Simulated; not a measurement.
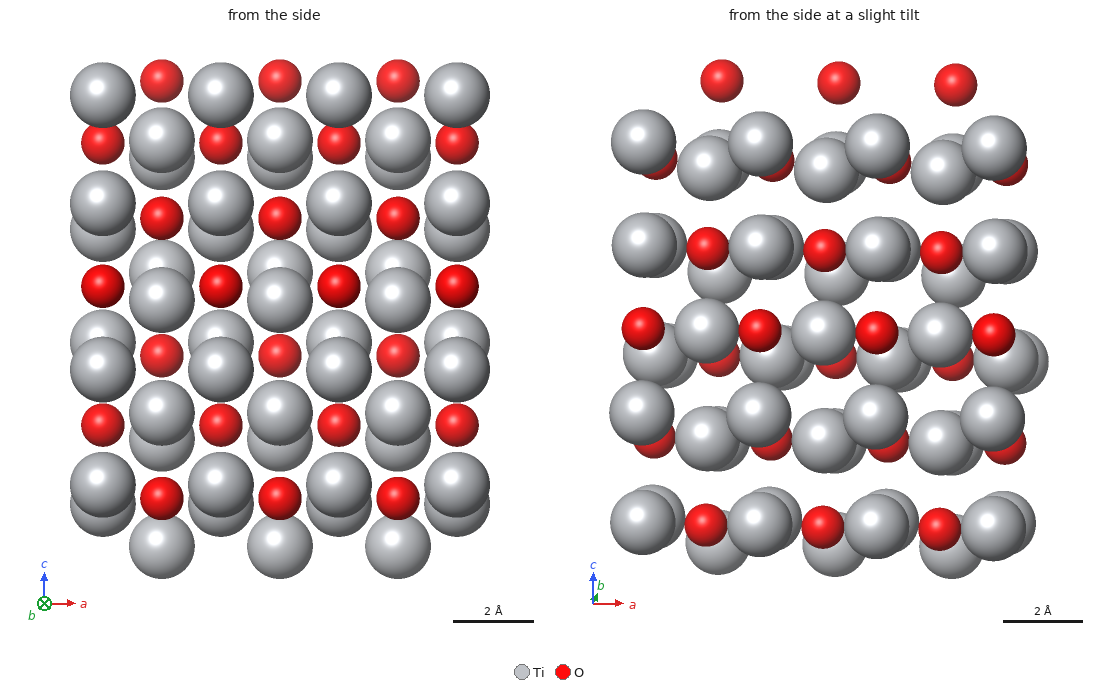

A spheres-only picture of a periodic slab, seen from the side and from the side at a slight tilt. The surface normal points up in side views; the vacuum is left out. 3×1 cells are drawn in the plane, with atoms at the edges repeated.

The cell holds 14 Ti, 7 O. The slab was cut from bulk Ti2O (P-3m1).

What height do the atoms span?

About 12 Å from the lowest to the highest atom.

On which plane does the slab lie?

(1 0 2).

Level of theory and settings: unnamed code, DFT PBE, scalar-relativistic, plane waves, PAW, wavefunction cutoff 420 eV, k-point mesh 12×5×1, Gaussian smearing of 0.1 eV, no spin polarisation.

Estimate the work function for the two faces.

3.86 eV at the top and 3.13 eV at the bottom.

It goes back to a structure based on an entry of the Crystallography Open Database, from which, or from its relaxed cell, a slab was cut. The atoms were relaxed in a fixed cell with DFT PBE, scalar-relativistic, plane waves, PAW.

Cost: the PBE relaxation behind this (21 atoms in its input) took 8 min on 4 threads of Arm Neoverse V2, with a peak memory of 2.3 GiB. The host was shared, so the time is rough. The program was a development build.
